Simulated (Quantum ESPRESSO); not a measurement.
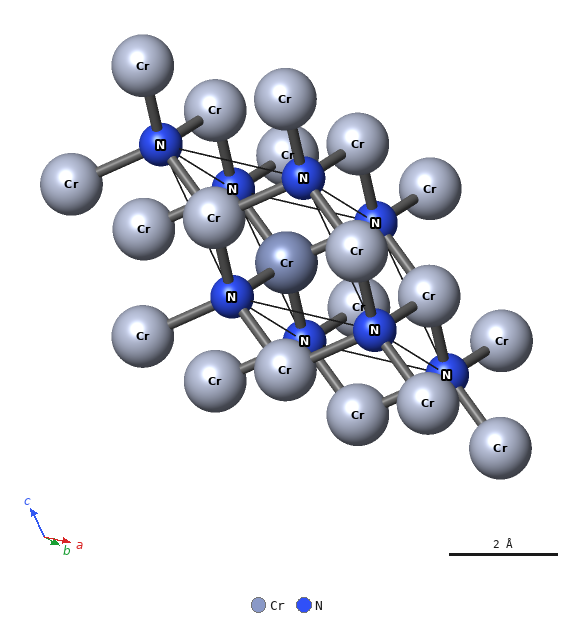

Figure 1. The starting structure (ball-and-stick view of the reduced cell, seen at an oblique angle; neighbours outside the cell are drawn fainter). An atom can appear more than once, as a periodic image. Near neighbours in the periodic cell (some may lie outside the picture): Cr has 4 N at 1.91 Å; N has 4 Cr at 1.91 Å.

# Geometry relaxation, with input and output: CrN

The run: geometry relaxation of CrN (I-4m2, 2 atoms in the cell). Method and program: Kohn-Sham DFT of a periodic cell, PBEsol, GBRV 1.5 PBEsol, spin-polarised (Quantum ESPRESSO 7.5).

The structure derives from a Materials Project entry.

**The input**
```
&CONTROL
  calculation = 'relax'
  prefix = 'pwscf'
  outdir = './tmp'
  pseudo_dir = './pseudo'
  tprnfor = .true.
  tstress = .true.
  disk_io = 'low'
  nstep = 40
  forc_conv_thr = 0.0004
  etot_conv_thr = 1d-05
/
&SYSTEM
  ibrav = 0
  nat = 2
  ntyp = 2
  ecutwfc = 45
  ecutrho = 360
  nbnd = 19
  occupations = 'smearing'
  smearing = 'fd'
  degauss = 0.00367493
  nspin = 2
  starting_magnetization(1) = 0.2143
  starting_magnetization(2) = 0
/
&ELECTRONS
  conv_thr = 4d-10
  electron_maxstep = 120
  mixing_beta = 0.3
/
&IONS
  ion_dynamics = 'bfgs'
/
ATOMIC_SPECIES
Cr    51.9961 cr_pbesol_v1.5.uspp.F.UPF
N     14.0070 n_pbesol_v1.2.uspp.F.UPF
CELL_PARAMETERS angstrom
   0.0000000000    2.1998582200    2.1998582200
   2.2218568022    0.0000000000    2.1998582200
   2.2218568022    2.1998582200    0.0000000000
ATOMIC_POSITIONS crystal
Cr     0.7500000000    0.7500000000    0.7500000000
N      0.0000000000    0.0000000000    0.0000000000
K_POINTS automatic
10 10 10 0 0 0
```

Launched with:
```bash
OMP_NUM_THREADS=1 mpirun -n 2 pw.x -nk 2 -in pw.in > pw.out
```

**What the program printed**
```
This program is part of the open-source Quantum ESPRESSO suite
     for quantum simulation of materials; please cite
         "P. Giannozzi et al., J. Phys.:Condens. Matter 21 395502 (2009);
         "P. Giannozzi et al., J. Phys.:Condens. Matter 29 465901 (2017);
         "P. Giannozzi et al., J. Chem. Phys. 152 154105 (2020);
          URL
     in publications or presentations arising from this work. More details at

     Message from routine setup:
     using ibrav=0 with symmetry is DISCOURAGED, use correct ibrav instead

     K-points division:     npool     =       2
     Subspace diagonalization in iterative solution of the eigenvalue problem:
     a serial algorithm will be used

     G-vector sticks info
     --------------------
     sticks:   dense  smooth     PW     G-vecs:    dense   smooth      PW
     Sum         855     433    147                16681     5969    1107

     Using Slab Decomposition

     bravais-lattice index     =            0
     lattice parameter (alat)  =       5.8791  a.u.
     unit-cell volume          =     145.1216 (a.u.)^3
     number of atoms/cell      =            2
     number of atomic types    =            2
     number of electrons       =        19.00
     number of Kohn-Sham states=           19
     kinetic-energy cutoff     =      45.0000  Ry
     charge density cutoff     =     360.0000  Ry
     scf convergence threshold =      4.0E-10
     mixing beta               =       0.3000
     number of iterations used =            8  plain     mixing
     energy convergence thresh.=      1.0E-05
     force convergence thresh. =      4.0E-04
     Exchange-correlation= SLA  PW   PSX  PSC
                           (   1   4  10   8   0   0   0)
     nstep                     =           40

     celldm(1)=   5.879069  celldm(2)=   0.000000  celldm(3)=   0.000000
     celldm(4)=   0.000000  celldm(5)=   0.000000  celldm(6)=   0.000000

     crystal axes: (cart. coord. in units of alat)
               a(1) = (   0.000000   0.707107   0.707107 )
               a(2) = (   0.714178   0.000000   0.707107 )
               a(3) = (   0.714178   0.707107   0.000000 )

     reciprocal axes: (cart. coord. in units 2 pi/alat)
               b(1) = ( -0.700106  0.707107  0.707107 )
               b(2) = (  0.700106 -0.707107  0.707107 )
               b(3) = (  0.700106  0.707107 -0.707107 )

     PseudoPot. # 1 for Cr read from file:
     cr_pbesol_v1.5.uspp.F.UPF
     Pseudo is Ultrasoft + core correction, Zval = 14.0
     Generated by new atomic code, or converted to UPF format
     Using radial grid of  857 points,  6 beta functions with:
                l(1) =   0
                l(2) =   0
                l(3) =   1
                l(4) =   1
                l(5) =   2
                l(6) =   2
     Q(r) pseudized with  8 coefficients,  rinner =    0.950   0.950   0.950
                                                       0.950   0.950

     PseudoPot. # 2 for N  read from file:
     n_pbesol_v1.2.uspp.F.UPF
     Pseudo is Ultrasoft + core correction, Zval =  5.0
     Generated by new atomic code, or converted to UPF format
     Using radial grid of  729 points,  4 beta functions with:
                l(1) =   0
                l(2) =   0
                l(3) =   1
                l(4) =   1
     Q(r) pseudized with  8 coefficients,  rinner =    0.900   0.900   0.900

     atomic species   valence    mass     pseudopotential
     Cr               14.00    51.99610     Cr( 1.00)
     N                 5.00    14.00700     N ( 1.00)

     Starting magnetic structure
     atomic species   magnetization
     Cr              0.214
     N               0.000

      8 Sym. Ops. (no inversion) found

   Cartesian axes

     site n.     atom                  positions (alat units)
         1        Cr     tau(   1) = (   1.0712668   1.0606602   1.0606602  )
         2        N      tau(   2) = (   0.0000000   0.0000000   0.0000000  )

     number of k points=   102  Fermi-Dirac smearing, width (Ry)=  0.0037

     Number of k-points >= 100: set verbosity='high' to print them.

     Dense  grid:    16681 G-vectors     FFT dimensions: (  36,  36,  36)

     Smooth grid:     5969 G-vectors     FFT dimensions: (  25,  25,  25)

     Check: negative core charge=   -0.000009
     Generating pointlists ...
     new r_m :   0.2534 (alat units)  1.4900 (a.u.) for type    1
     new r_m :   0.2534 (alat units)  1.4900 (a.u.) for type    2

     Initial potential from superposition of free atoms

     starting charge      18.0000, renormalised to      19.0000

     negative rho (up, down):  5.649E-04 3.638E-04
     Starting wfcs are   14 randomized atomic wfcs +    5 random wfcs

     Self-consistent Calculation

     iteration #  1     ecut=    45.00 Ry     beta= 0.30
     Davidson diagonalization with overlap
     ethr =  1.00E-02,  avg # of iterations =  5.5

     negative rho (up, down):  5.690E-04 5.829E-04

     total energy              =    -194.92845528 Ry
     estimated scf accuracy    <       2.48377978 Ry

     total magnetization       =     1.63 Bohr mag/cell
     absolute magnetization    =     1.63 Bohr mag/cell

     iteration #  2     ecut=    45.00 Ry     beta= 0.30
     Davidson diagonalization with overlap
     ethr =  1.00E-02,  avg # of iterations =  1.9

     negative rho (up, down):  3.924E-04 6.258E-04

     total energy              =    -195.43956528 Ry
     estimated scf accuracy    <       0.65700695 Ry

     total magnetization       =     1.98 Bohr mag/cell
     absolute magnetization    =     2.31 Bohr mag/cell

     iteration #  3     ecut=    45.00 Ry     beta= 0.30
     Davidson diagonalization with overlap
     ethr =  3.46E-03,  avg # of iterations =  1.0

     negative rho (up, down):  2.067E-04 7.789E-04

     total energy              =    -195.55266276 Ry
     estimated scf accuracy    <       0.03921258 Ry

     total magnetization       =     2.03 Bohr mag/cell
     absolute magnetization    =     2.22 Bohr mag/cell

     iteration #  4     ecut=    45.00 Ry     beta= 0.30
     Davidson diagonalization with overlap
     ethr =  2.06E-04,  avg # of iterations =  1.9

     negative rho (up, down):  9.224E-06 1.406E-03

     total energy              =    -195.56008312 Ry
     estimated scf accuracy    <       0.00863675 Ry

     total magnetization       =     2.01 Bohr mag/cell
     absolute magnetization    =     2.24 Bohr mag/cell

     iteration #  5     ecut=    45.00 Ry     beta= 0.30
     Davidson diagonalization with overlap
     ethr =  4.55E-05,  avg # of iterations =  1.9

     negative rho (up, down):  0.000E+00 1.908E-03

     total energy              =    -195.56169781 Ry
     estimated scf accuracy    <       0.00200098 Ry

     total magnetization       =     1.97 Bohr mag/cell
     absolute magnetization    =     2.20 Bohr mag/cell

     iteration #  6     ecut=    45.00 Ry     beta= 0.30
     Davidson diagonalization with overlap
     ethr =  1.05E-05,  avg # of iterations =  2.4

     negative rho (up, down):  0.000E+00 1.860E-03

     total energy              =    -195.56208217 Ry
     estimated scf accuracy    <       0.00009127 Ry

     total magnetization       =     1.94 Bohr mag/cell
     absolute magnetization    =     2.18 Bohr mag/cell

     iteration #  7     ecut=    45.00 Ry     beta= 0.30
     Davidson diagonalization with overlap
     ethr =  4.80E-07,  avg # of iterations =  2.4

     negative rho (up, down):  0.000E+00 1.713E-03

     total energy              =    -195.56207531 Ry
     estimated scf accuracy    <       0.00014650 Ry

     total magnetization       =     1.93 Bohr mag/cell
     absolute magnetization    =     2.17 Bohr mag/cell

     iteration #  8     ecut=    45.00 Ry     beta= 0.30
     Davidson diagonalization with overlap
     ethr =  4.80E-07,  avg # of iterations =  1.1

     negative rho (up, down):  0.000E+00 1.653E-03

     total energy              =    -195.56209490 Ry
     estimated scf accuracy    <       0.00000626 Ry

     total magnetization       =     1.92 Bohr mag/cell
     absolute magnetization    =     2.16 Bohr mag/cell

     iteration #  9     ecut=    45.00 Ry     beta= 0.30
     Davidson diagonalization with overlap
     ethr =  3.29E-08,  avg # of iterations =  1.5

     negative rho (up, down):  0.000E+00 1.621E-03

     total energy              =    -195.56209707 Ry
     estimated scf accuracy    <       0.00000081 Ry

     total magnetization       =     1.92 Bohr mag/cell
     absolute magnetization    =     2.15 Bohr mag/cell

     iteration # 10     ecut=    45.00 Ry     beta= 0.30
     Davidson diagonalization with overlap
     ethr =  4.27E-09,  avg # of iterations =  2.0

     negative rho (up, down):  0.000E+00 1.616E-03

     total energy              =    -195.56209781 Ry
     estimated scf accuracy    <       0.00000016 Ry

     total magnetization       =     1.92 Bohr mag/cell
     absolute magnetization    =     2.15 Bohr mag/cell

     iteration # 11     ecut=    45.00 Ry     beta= 0.30
     Davidson diagonalization with overlap
     ethr =  8.36E-10,  avg # of iterations =  1.4

     negative rho (up, down):  0.000E+00 1.618E-03

     total energy              =    -195.56209794 Ry
     estimated scf accuracy    <       0.00000002 Ry

     total magnetization       =     1.92 Bohr mag/cell
     absolute magnetization    =     2.14 Bohr mag/cell

     iteration # 12     ecut=    45.00 Ry     beta= 0.30
     Davidson diagonalization with overlap
     ethr =  8.82E-11,  avg # of iterations =  1.7

     negative rho (up, down):  0.000E+00 1.618E-03

     total energy              =    -195.56209798 Ry
     estimated scf accuracy    <          1.8E-09 Ry

     total magnetization       =     1.92 Bohr mag/cell
     absolute magnetization    =     2.14 Bohr mag/cell

     iteration # 13     ecut=    45.00 Ry     beta= 0.30
     Davidson diagonalization with overlap
     ethr =  9.49E-12,  avg # of iterations =  1.5

     negative rho (up, down):  0.000E+00 1.618E-03

     Magnetic moment per site  (integrated on atomic sphere of radius R)
     atom   1 (R=0.253)  charge= 10.7540  magn=  1.6161
     atom   2 (R=0.253)  charge=  4.1156  magn= -0.1012

     End of self-consistent calculation

     Number of k-points >= 100: set verbosity='high' to print the bands.

     the Fermi energy is    13.4336 ev

!    total energy              =    -195.56209802 Ry
     estimated scf accuracy    <          2.3E-11 Ry
     smearing contrib. (-TS)   =      -0.00075181 Ry
     internal energy E=F+TS    =    -195.56134621 Ry

     The total energy is F=E-TS. E is the sum of the following terms:
     one-electron contribution =     -83.69085013 Ry
     hartree contribution      =      50.58857802 Ry
     xc contribution           =     -27.53311354 Ry
     ewald contribution        =    -134.92596055 Ry

     total magnetization       =     1.92 Bohr mag/cell
     absolute magnetization    =     2.14 Bohr mag/cell

     convergence has been achieved in  13 iterations

     negative rho (up, down):  0.000E+00 1.618E-03

     Forces acting on atoms (cartesian axes, Ry/au):

     atom    1 type  1   force =     0.00000000    0.00000000    0.00000000
     atom    2 type  2   force =    -0.00000000   -0.00000000   -0.00000000

     Total force =     0.000000     Total SCF correction =     0.000000

     Computing stress (Cartesian axis) and pressure

     negative rho (up, down):  0.000E+00 1.618E-03
          total   stress  (Ry/bohr**3)                   (kbar)     P=     -110.43
  -0.00080091  -0.00000000   0.00000000         -117.82       -0.00        0.00
   0.00000000  -0.00072555  -0.00000000            0.00     -106.73       -0.00
   0.00000000   0.00000000  -0.00072555            0.00        0.00     -106.73

     BFGS Geometry Optimization
     Energy error            =      1.6E-59 Ry
     Gradient error          =      3.6E-30 Ry/Bohr

     bfgs converged in   1 scf cycles and   0 bfgs steps
     (criteria: energy <  1.0E-05 Ry, force <  4.0E-04 Ry/Bohr)

     End of BFGS Geometry Optimization

     Final energy             =    -195.5620980150 Ry
Begin final coordinates

ATOMIC_POSITIONS (crystal)
Cr               0.7500000000        0.7500000000        0.7500000000
N                0.0000000000        0.0000000000        0.0000000000
End final coordinates

=------------------------------------------------------------------------------=
   JOB DONE.
=------------------------------------------------------------------------------=
```

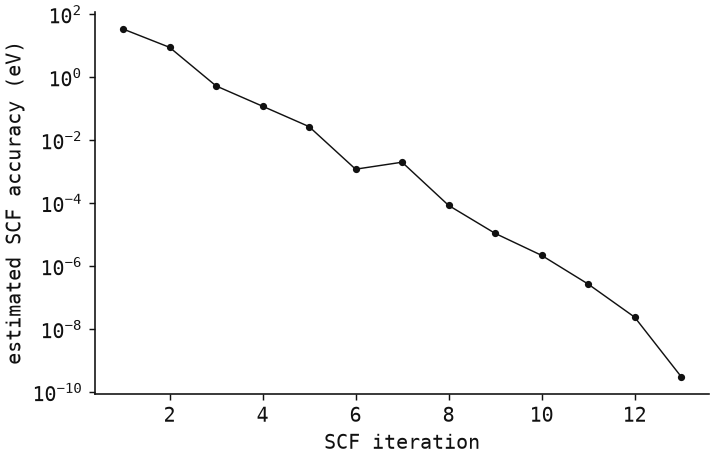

Figure 2. Convergence of the self-consistent field: estimated SCF accuracy against the iteration. The field takes 13 iterations in all.

**Results in brief**

```csv
quantity,value
outcome,converged
space group (tolerance 0.01 Å),I-4m2 (119)
electrons treated,19
free energy,−2660.7579 eV
Fermi energy,13.434 eV
gap on the k-point mesh,none (metallic)
net moment of the cell,1.92 μB
integrated absolute moment,2.14 μB
pressure,−11.04 GPa
final volume,21.50 Å³
largest force (length of the vector),under 0.001 eV/Å
hardware,"2 threads of Arm Neoverse V2, 24 GiB of memory available, shared host"
wall time,24 s (CPU time 49 s)
peak memory,0.2 GiB
```

**Remarks**

Notes on the run: negative rho. The cell is under a tension of 11.0 GPa at this level, so it is not at its equilibrium volume.
